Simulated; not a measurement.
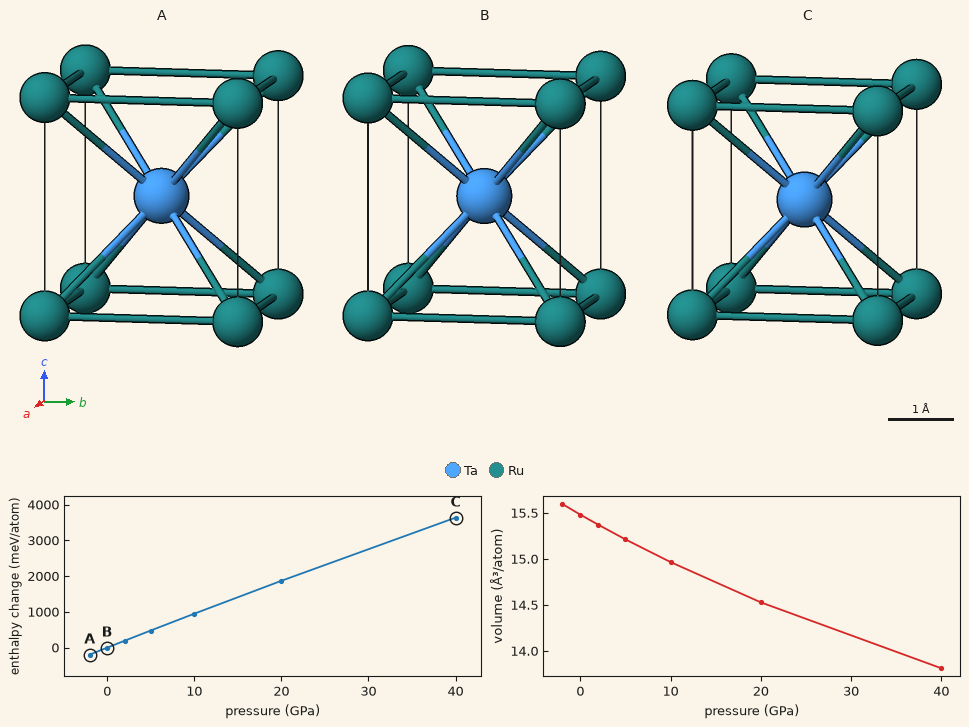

Members of a series of calculations on crystalline TaRu (set up in P4/mmm), marked on the first curve. A ball-and-stick model of the cell of the calculation, seen slightly off an axis.

Theory: DFT PBEsol, scalar-relativistic, plane waves, PAW. Settings: plane-wave cutoff 420 eV; k-point mesh 14 × 14 × 12; occupations gaussian; smearing width 0.1 eV; no spin polarisation.

### How does the crystal respond to pressure?

The structure is relaxed at several pressures. A (pressure −2.0 GPa): enthalpy change −194 meV/atom, volume 15.60 Å³ per atom. B (pressure 0.0 GPa): enthalpy change 0.0 meV/atom, volume 15.48 Å³ per atom. C (pressure 40.0 GPa): enthalpy change 3637 meV/atom, volume 13.81 Å³ per atom. The rest compares A with C. The drawn cell changes as follows: a = b 3.031 → 2.912 Å (−3.9 %), c 3.396 → 3.258 Å (−4.1 %); the volume changes by −11.4 %. Some distances before and after: Ta–Ta 3.031 → 2.912 Å, Ru–Ru 3.031 → 2.912 Å, Ru–Ta 2.734 → 2.625 Å.

Time and hardware: 7 of the runs behind this (inputs of 2 atoms) needed 11 to 78 s of wall time each (median 13 s), on one thread of AMD EPYC 9R45 (Zen 5) or Arm Neoverse N1. Of these: PBEsol cell relaxation, 78 s. The hosts were shared, and the program was a development build.
